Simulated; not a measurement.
System: YbNi₂.

Input

```
crystal:
  lattice:
    - [0.0, 3.5256771346, 3.5256771346]
    - [3.5256771346, 0.0, 3.5256771346]
    - [3.5256771346, 3.5256771346, 0.0]
  atoms:
    - { symbol: Yb, position: [0.75, 0.75, 0.75], spin: 1.0 }
    - { symbol: Yb, position: [0.5, 0.5, 0.5], spin: 1.0 }
    - { symbol: Ni, position: [0.125, 0.625, 0.125], spin: 1.0 }
    - { symbol: Ni, position: [0.125, 0.125, 0.625], spin: 1.0 }
    - { symbol: Ni, position: [0.625, 0.125, 0.125], spin: 1.0 }
    - { symbol: Ni, position: [0.125, 0.125, 0.125], spin: 1.0 }
hamiltonian:
  xc: pbesol
  pseudopotentials: { kind: paw }
magnetization:
  spin_polarized: true
kpoints:
  mp_grid: { grid: [7, 7, 7] }
scf:
  occupations: { method: fermi_dirac, width: 0.05 }
output:
  forces: true
  stress: true
  eigenvalues: true
  write_density: true
  write_potential: true
  elf: true
  volumetric_format: npy
```

Command:

```sh
dft run input.yaml --threads 2 --pin off --max-ram 5120MiB --backend cpu --events-out ev --progress --plain --runs-dir out
```

Below, planes, directions and counts refer to the conventional cell (a = 7.05 Å, b = 7.05 Å, c = 7.05 Å, α = 90.00°, β = 90.00°, γ = 90.00°).

Space group Fd-3m; computed pressure about −3 GPa in this cell; no Hubbard U on the f states and no spin–orbit coupling; the program warned that a starting moment wasn't kept; spin-polarised, but the moments vanished.

Method: Kohn-Sham DFT of a periodic cell, PBEsol, built-in PAW.

**Predict the valence pseudo-density and electron localisation function between the atoms.**

Ni–Ni (2.49 Å): ρ at the midpoint is about 0.33 e/Å³; the ELF is about 0.30 at the midpoint: no shared electron pair shows on this line.
Yb–Ni (2.92 Å): the density is about 0.19 e/Å³ at the midpoint; the ELF is about 0.15 at the midpoint; no localised pair shows between them.
Yb–Yb (3.05 Å): ρ at the midpoint is about 0.13 e/Å³; the ELF is about 0.05 at the midpoint; no shared electron pair shows on this line.

**Does the calculation give a band gap?**

It has no gap at the Fermi level at this level of theory.

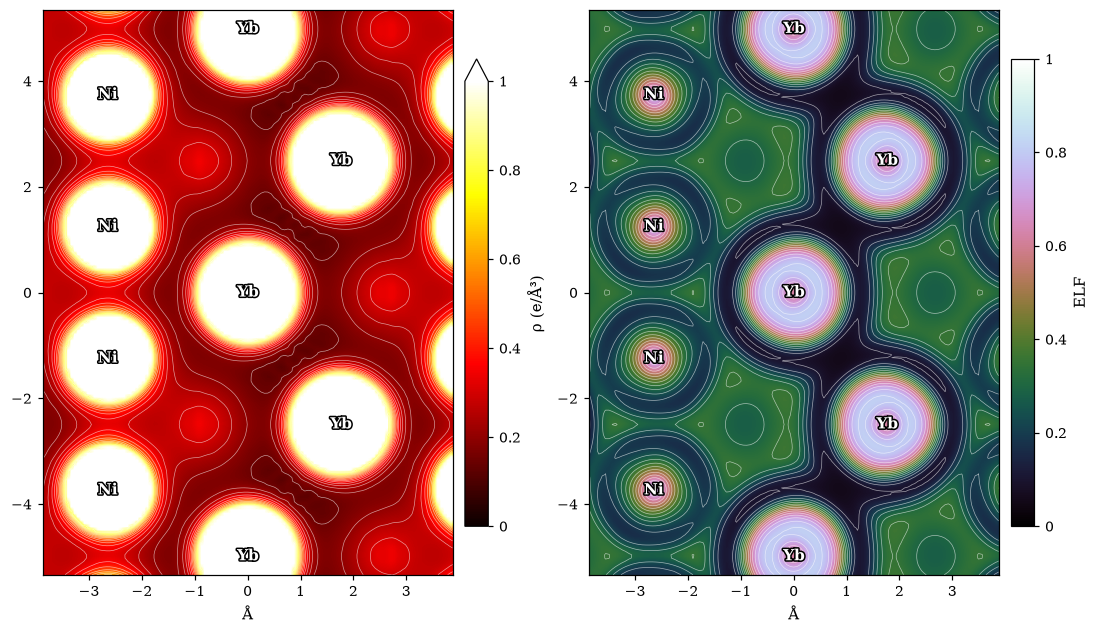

Computed valence pseudo-density and electron localisation function on the (011) plane of the conventional cell, in this order. 

The density is the valence pseudo-density of a PAW calculation; it isn't the true density close to the nuclei.

Run time: the PBEsol single point behind this (6 atoms in its input) needed 15 s of wall time on 2 threads of Intel Xeon 6975P-C (Granite Rapids), with a peak memory of 0.67 GiB. The host was shared, and the program was a development build.
